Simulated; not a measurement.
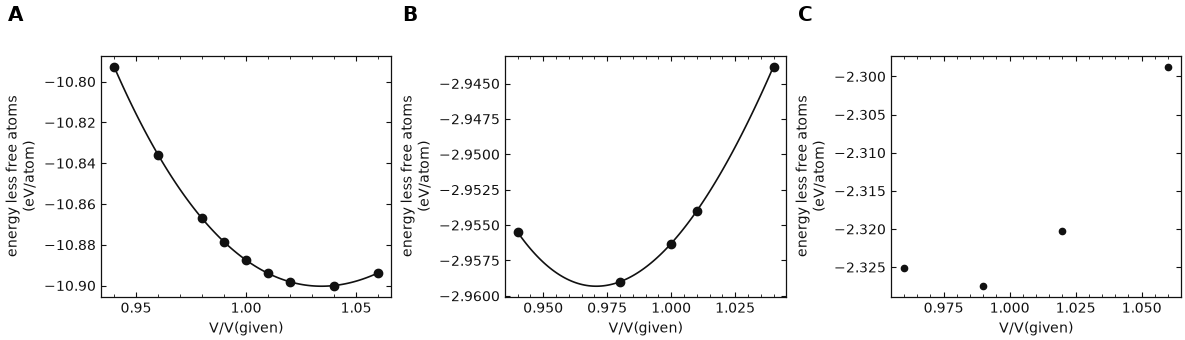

Each panel shows the energy less free atoms against V/V(given) for one of these solids: CdAg, Pm-3m (No. 221), 18.5 Å³/atom; In, R-3m (No. 166), 26.4 Å³/atom; NbC, Fm-3m (No. 225), 10.6 Å³/atom.

Method: periodic Kohn-Sham DFT of a crystal at fixed atoms, scaled to the stated factor times the given cell; pressure positive in compression, energy less spherical unpolarised free atoms. Level: PBEsol.

Q: Which panel belongs to which solid?

A: A is NbC (energy less free atoms from −10.9000 eV/atom to −10.7926 eV/atom, V0 11.01 Å³/atom, B0 320 GPa); B is In (energy less free atoms from −2.9590 eV/atom to −2.9438 eV/atom, V0 25.65 Å³/atom, B0 44.3 GPa); C is CdAg (energy less free atoms from −2.3275 eV/atom to −2.2987 eV/atom).

For In, limits of the calculation: the atomic fractions, and in a volume scan the shape, are frozen while scaling, which makes layered, chain and framework solids too stiff.

Cost: 18 timed runs behind this (inputs of 2 to 3 atoms) needed 9.6 to 78 s of wall time each (median 14 s), on one thread of AMD EPYC 9R45 (Zen 5) or Intel Xeon 6975P-C (Granite Rapids). The hosts were shared, and the program was a development build.
